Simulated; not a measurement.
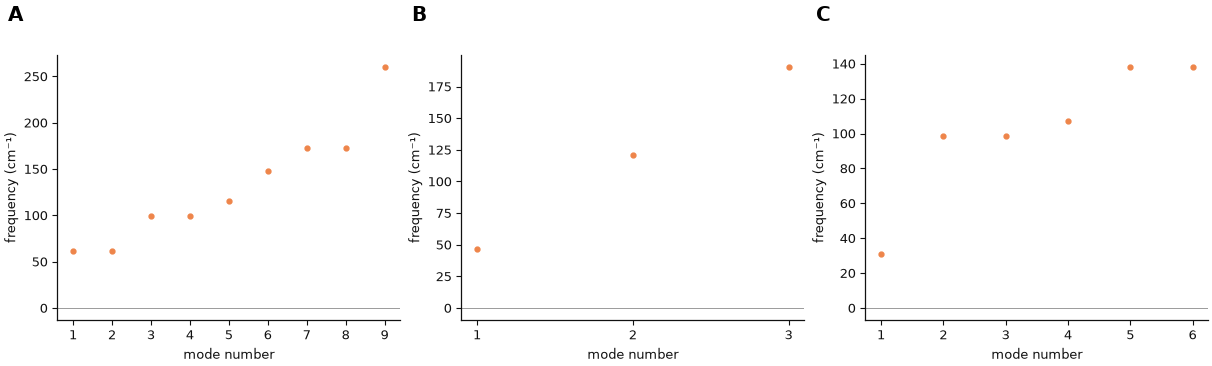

Each panel shows the zone-centre optical phonon frequencies (the three acoustic modes are left out) for one of these solids: Ga, Cmcm (No. 63), 18.0 Å³/atom; NaHg₂, P6/mmm (No. 191), 22.9 Å³/atom; TiCd, P4/nmm (No. 129), 18.6 Å³/atom.

Calculation: harmonic phonon frequencies at the zone centre with atoms at rest in the given cell, without the long-range term of polar modes, the three translations left out, imaginary frequencies are negative; plane waves with PAW datasets, Γ-centred k mesh. Level: PBEsol, no spin polarisation.

Q: Which panel belongs to which solid?

A: A is TiCd (modes from 61.9 to 259.9 cm⁻¹); B is Ga (modes from 46.7 to 190.3 cm⁻¹); C is NaHg₂ (modes from 31.2 to 138.0 cm⁻¹).

For Ga, limits of the calculation: metal sensitive to the k mesh.

For NaHg₂, limits of the calculation: metal sensitive to the k mesh.

For TiCd, limits of the calculation: metal sensitive to the k mesh.

Time and hardware: 3 timed runs behind this (PBEsol phonon) took 2 to 5.4 min of wall time each, on one thread of Arm Neoverse V1 or Arm Neoverse V2. The hosts were shared, so the times are rough. The program was a development build.
